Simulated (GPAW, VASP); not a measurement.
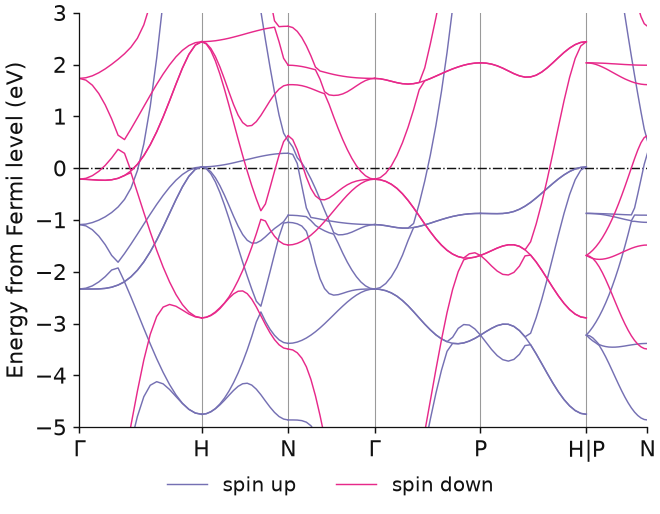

Band structure. Energies are counted from the Fermi level.

**Which of these calculations gave it?**
A. bcc Fe, space group Im-3m, 1 atom in the primitive cell (cubic a = 2.847 Å); PBE
B. zincblende GaP, space group F-43m, 2 atoms in the primitive cell (cubic a = 5.451 Å); revPBE
C. zincblende AlP, space group F-43m (No. 216), 2 atoms in the primitive cell (cubic a = 5.471 Å); PBEsol

A. A metal: bands cross the Fermi level along this path. A body-centred cubic lattice: the path Γ–H–N–Γ–P–H|P–N runs through the special points of its Brillouin zone.

VASP; PBE, VASP PAW PBE potentials, release 64 (Fe), collinear spin, ferromagnetic start, no spin-orbit coupling, 8×8×8 k mesh, 520 eV cutoff, Gaussian smearing of 0.1 eV.

The run ends ferromagnetic, with 2.34 μB a cell. The k mesh is coarse (spacing up to 0.39 Å⁻¹), so the values aren't converged. The cell was derived from a database entry in an earlier step, so it needn't be the measured one. Bands are joined in order of energy, so crossings between the computed points show as kinks or gaps.
